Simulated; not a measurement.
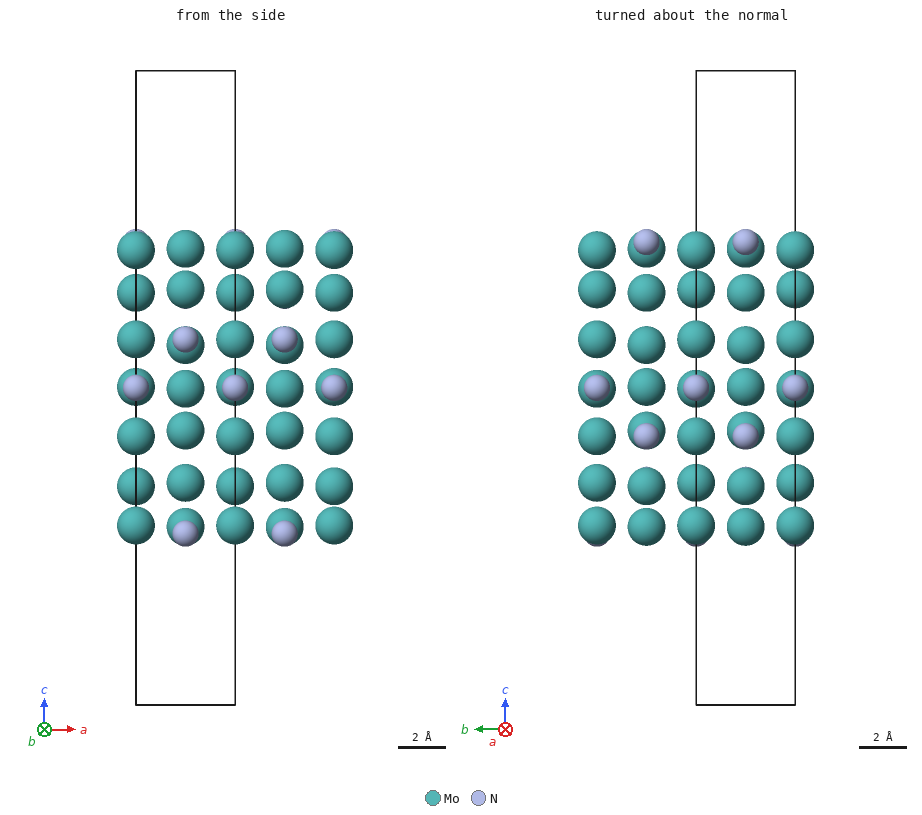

A spheres-only picture of a periodic slab, seen from the side and turned about the normal. The surface normal points up in side views; the box is the simulation cell. 2×2 cells are drawn in the plane, with atoms at the edges repeated.

The cell holds 14 Mo, 7 N. The slab was cut from bulk Mo2N (I4_1/amd).

**What is the slab's thickness, atom centre to atom centre?**

About 13 Å from the lowest to the highest atom, with about 15 Å of vacuum to the next image.

**Go down through the slab and list the planes.**

Seven planes: Mo2N / Mo2N / Mo2N / Mo2N / Mo2N / Mo2N / Mo2N.

**What facet is shown?**

(0 0 1).

Electronic-structure method: DFT PBE, scalar-relativistic, plane waves, PAW. Parameters: 420 eV cutoff, the zone sampled with 8×8×1 points, Gaussian smearing of 0.1 eV, no spin polarisation.

**Predict the work functions of both surfaces.**

3.81 eV on both faces.

Provenance: a structure based on an entry of the Crystallography Open Database, from which, or from its relaxed cell, a slab was cut. The atoms were relaxed in a fixed cell with DFT PBE, scalar-relativistic, plane waves, PAW.

Timing: the PBE relaxation behind this (21 atoms in its input) took 14 min on 2 threads of Arm Neoverse V2, with a peak memory of 1.8 GiB. Command: `dft run input.yaml --threads 2 --pin off --max-ram 5120MiB --backend cpu --events-out ev --progress --plain --runs-dir out`. The host was shared, so the time is rough. The program was a development build.
